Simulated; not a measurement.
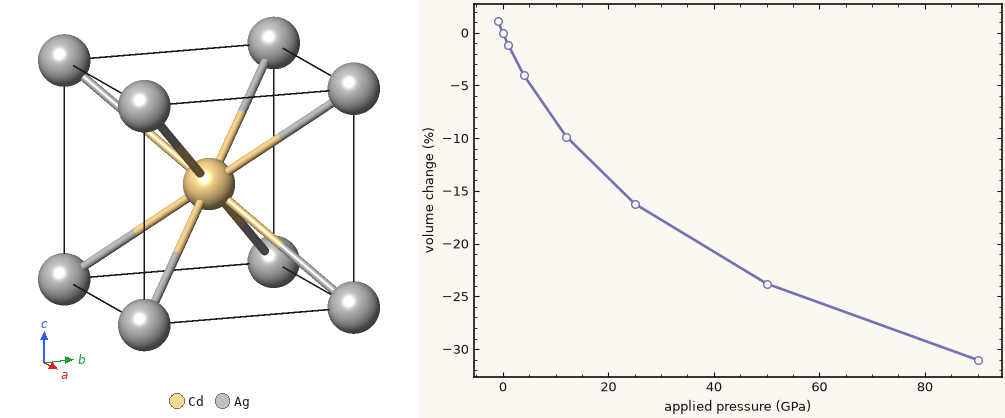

Plotted: volume change against applied pressure for CdAg, space group Pm-3m (No. 221). The conventional cell is drawn beside the plot.

The given structure:
```xyz
2
Lattice="3.3464 0.0000 0.0000 0.0000 3.3464 0.0000 0.0000 0.0000 3.3464" Properties=species:S:1:pos:R:3 pbc="T T T"
Cd    1.6732    1.6732    1.6732
Ag    0.0000    0.0000    0.0000
```

Computed with an electronic-structure code: volume, enthalpy and cell of a crystal along a series of hydrostatic pressures at zero temperature, keeping its symmetry; changes are against the given cell; the k mesh follows the cell and the gap; plane waves with PAW datasets, Γ-centred k mesh; energies extrapolated to zero smearing. Level: r2SCAN, no spin polarisation.

```csv
setting,value
wave cutoff,500 eV
occupations,Gaussian
k mesh at zero pressure,12×12×12
smearing width at zero pressure,0.1 eV
```

From this curve and the settings, what does the calculation give for the change of a and enthalpy change at the same points?

The change of a falls from 0.39 % at applied pressure −1 GPa to −11.65 % at 90 GPa. The enthalpy change rises from −0.12 eV/atom at applied pressure −1 GPa to 8.35 eV/atom at 90 GPa.

```tsv
applied pressure (GPa)	change of a (%)	enthalpy change (eV/atom)
-1	0.39	-0.12
0	0.00	0.00
1	-0.38	0.12
4	-1.37	0.46
12	-3.40	1.33
25	-5.73	2.64
50	-8.66	4.97
90	-11.65	8.35
```

Caveats: far from the equilibrium volume.

Time and hardware: 8 timed runs behind this (inputs of 2 atoms) took 35 to 55 s of wall time each (median 43 s), on one thread of Arm Neoverse V1 or Arm Neoverse V2. For example: r2SCAN cell relaxation, 35 s. Launch command: `dft run input.yaml --threads 1 --pin off --max-ram 2560MiB --backend cpu --events-out ev --progress --plain --runs-dir out`. The hosts were shared, and the program was a development build.
